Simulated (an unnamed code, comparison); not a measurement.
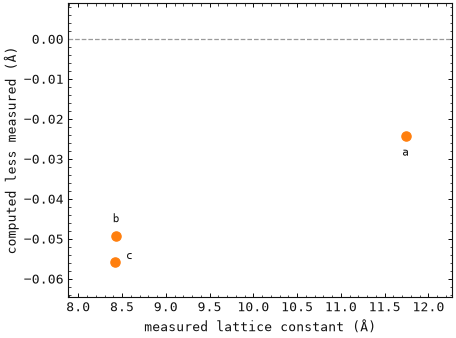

Comparison of calculated and measured values of the lattice constant for Pd₃Bi₂Se₂ (monoclinic parkerite-type), space group C2/m (No. 12). The deviations are plotted against the measured values.

The measurement: single-crystal XRD; bulk crystal.

The mean deviation, computed less measured, is −0.04 Å and the mean absolute deviation 0.04 Å; every computed value is too low. The values, computed (measured): a 11.72 (11.74); b 8.38 (8.43); c 8.36 (8.42).

Computed with the unnamed code: density functional and related methods for the ideal system with static nuclei, beside a published experiment.

- measurement temperature: 296 K
- method: PBEsol
- wave cutoff: 420 eV
- k mesh: 6x6x6

Notes kept with the whole set of runs made for this paper; some concern runs or levels that aren't shown here:
- Cells, moduli and phonons were computed without spin-orbit coupling.
- Plain PBE (with or without D3, U or spin-orbit coupling) is not among the levels shown.
- r2SCAN is not among the levels shown.

Timing: 4 of the runs behind this (unnamed code; inputs of 14 atoms) needed 6 s to 3.6 min of wall time each, on 8 threads of Arm Neoverse V2 or Intel Xeon Platinum 8488C (Sapphire Rapids). The hosts were shared with other jobs. The unnamed code was a development build.
